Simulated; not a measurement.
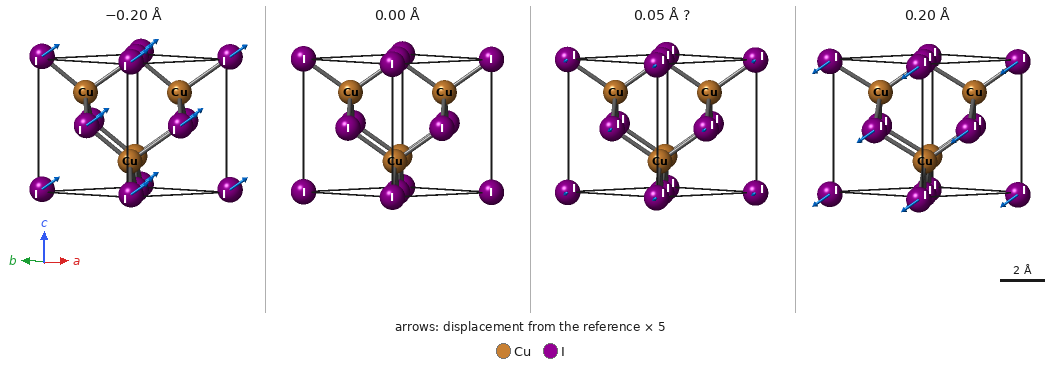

Energy scan for a crystal of CuI (F-43m), in which the whole I sublattice is shifted rigidly, towards the nearest copy of atom 1 (Cu) at 2.625 Å, all else fixed. A ball-and-stick model of the conventional cell (4 times the calculation's cell), seen from a free direction. Blue arrows: displacements from the reference. Lengths and directions refer to the drawn axes.

Computed with DFT r2SCAN, scalar-relativistic, plane waves, PAW. (plane-wave cutoff 500 eV; k-point mesh 8 × 8 × 8; occupations gaussian; smearing width 0.05 eV; no spin polarisation). Energies (free energies at the smearing named) are counted from the cell as listed in its source, which wasn't relaxed.

```tsv
displacement (Å)	energy change (meV/cell)
−0.200	32.4
−0.150	19.9
−0.100	9.6
−0.050	2.6
0.000	0.0
0.050	?
0.100	14.1
0.150	35.2
0.175	50.4
0.200	69.2
```

Question: Estimate the missing energy from the other rows, and compare with the calculation.

Answer: A straight line between the two neighbours gives 7.1 meV/cell. A cubic through the four nearest rows (−0.050, 0.000, 0.100, 0.150) gives, with Lagrange weights, (−0.1667)(2.6) + (0.6667)(0.0) + (0.6667)(14.1) + (−0.1667)(35.2) = 3.1 meV/cell. The calculation gives 3.2 meV/cell, so the cubic is 0.1 meV/cell too low and the straight line 3.9 meV/cell too high, as the curve bends upwards here.

The whole profile:

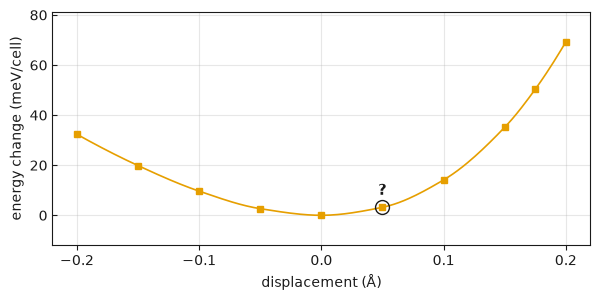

Cost: 10 of the runs behind this (r2SCAN single point; inputs of 2 atoms) took 9.2 to 18 s of wall time each (median 12 s), on one thread of virtual AMD Turin (Zen 5). Launch command: `dft run input.yaml --threads 1 --pin off --max-ram 2560MiB --backend cpu --events-out ev --progress --plain --runs-dir out`. The hosts were shared, so the times are rough. The program was a development build.
